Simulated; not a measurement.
Take the following structure.

```xyz
6
Lattice="2.7764 0.0000 0.0000 0.0000 3.9265 0.0000 0.0000 0.0000 8.3293" Properties=species:S:1:pos:R:3 pbc="T T T"
Mg    0.0000    0.0000    0.0000
Cu    1.3882    1.9632    6.9411
Cu    1.3882    1.9632    1.3882
Mg    1.3882    1.9632    4.1647
Cu    0.0000    0.0000    2.7764
Cu    0.0000    0.0000    5.5529
```

Question: Give a crystallographic description of this input.

Answer: The formula is MgCu2. Its lattice is body-centred orthorhombic, its space group Immm (No. 71). With Z = 2, the cell contains 2 Mg, 4 Cu. The coordination shell of Mg holds ten Cu and two Mg in a cuboctahedral arrangement (2.78 Å to Cu, 2.78 Å to Mg). The coordination shell of Cu holds seven Cu and five Mg in a cuboctahedral arrangement (2.78 Å to Cu, 2.78 Å to Mg). The bonds build a three-dimensional framework.

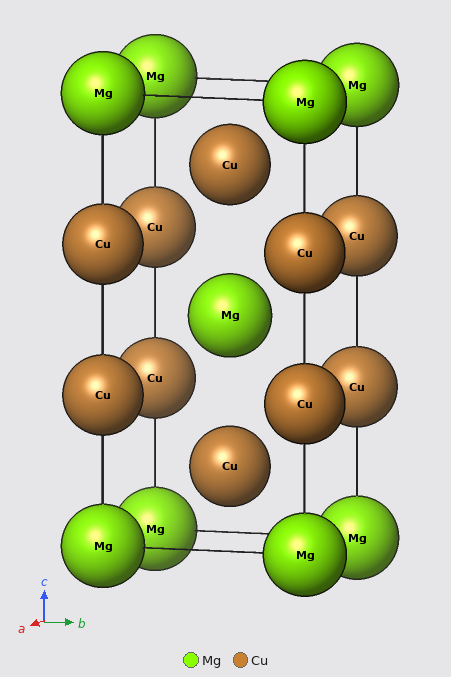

Structure drawing (spheres-only), viewed slightly off an axis. Lines trace the edges of the conventional unit cell.

Its origin is a structure listed in the Materials Project, with elements exchanged, so it need not be a known form of the compound. Earlier steps of the study may have refined or changed the cell and positions. It was set up as input for a calculation with the program.

The PBE cell relaxation behind this (6 atoms in its input) was stopped at its time limit after 12 min of wall time on one thread of Arm Neoverse V1, with a peak memory of 0.98 GiB. Command: `dft run input.yaml --threads 1 --pin off --max-ram 2560MiB --backend cpu --events-out ev --progress --plain --runs-dir out`. The host was shared, and the program was a development build.
